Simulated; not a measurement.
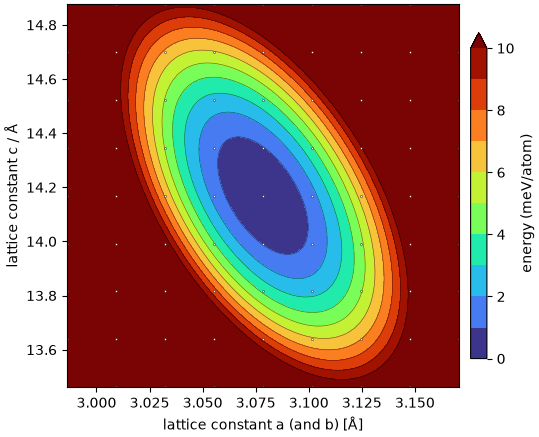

LiRhO2 (R-3m, No. 166; 4 atoms in the cell). The energy is mapped over the lattice constants a and c of the conventional cell. First axis: lattice constant a (and b). Second axis: lattice constant c. Nothing is relaxed (fractional coordinates fixed). Grid: 9 × 9 points. All energies are given in meV/atom relative to the lowest grid point. All numbers below come from DFT PBE, scalar-relativistic, plane waves, PAW. Settings: cutoff 520 eV, k-mesh 12×12×12, gaussian smearing 0.05 eV, no spin polarisation.

The picture shows filled contours, dots at the grid points, one colour for all values above the top of the scale. Between grid points the surface is interpolated.

Where is the minimum, and how stiff is the well along each coordinate?

The interpolated minimum is at lattice constant a (and b) ≈ 3.078 Å, lattice constant c ≈ 14.169 Å. The curvatures there are about 25 eV/Å² and 0.24 eV/Å², with a cross term of about 1.3 eV/Å² (per cell of 4 atoms). Round the minimum the valley is somewhat tilted: raising lattice constant a (and b) shifts the best value of lattice constant c downwards (coupling k₁₂/√(k₁₁k₂₂) about 0.5).

Timing: the run behind this (4 atoms in its input) needed 6.4 min on one thread of Intel Xeon 6975P-C (Granite Rapids). Launch command: `dft run input.yaml --threads 1 --pin off --max-ram 2048MiB --backend cpu --events-out ev --progress --plain --runs-dir out`. The host was shared, so the time is rough. The program was a development build.
